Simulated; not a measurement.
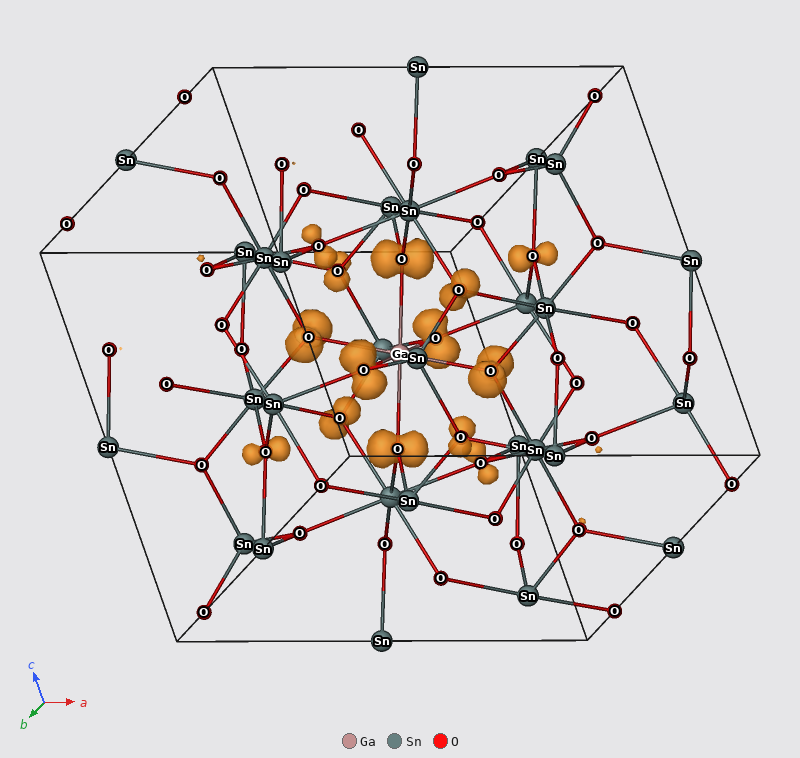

Ga on a tin site in SnO2 (48-site supercell, relaxed). Spin density (up less down): orange surfaces at +0.04, none at −0.04 e/Å³, in the supercell (defect at the centre) seen at an oblique angle.

Host space group Pa-3; k mesh 2×2×2, Gaussian smearing of 0.05 eV; spin-polarised. The host cell comes from a database of computed structures, not from a measurement. Periodic copies of the defect are only 9.0 Å apart, so its states may overlap. The defect started at one place with small seeded moments; other sites and spin states weren't tried.

Method: DFT PBE, scalar-relativistic, plane waves, PAW.

In a PAW calculation such maps are meaningful between the atoms, not at the nuclei.

### What does the spin density show?

The supercell carries 1.0 μB.
- The unpaired spin is partly localised: about 55 % of it stands above the even share that like atoms far from the site hold, and about 45 % lies on the seven atoms within 2.1 Å of the site, out of 48. The largest shares are on six O atoms 2.1 Å from the site (45 % together).
- Shares are sums over atomic cells sized by the Bader volumes.
- Semilocal functionals tend to spread such a state over equivalent atoms; it may sit on fewer of them in truth.
- Semilocal functionals spread out holes in oxides and halides, where they can trap themselves on one or two anions.
- The cell has no gap at its Fermi level, and in so small a cell a shallow state also piles up near the site, so this doesn't show a bound level.

Run times: 3.8 min (neutral defect) and 8.3 s (perfect supercell), on 4 threads of Arm Neoverse V2 (shared host).
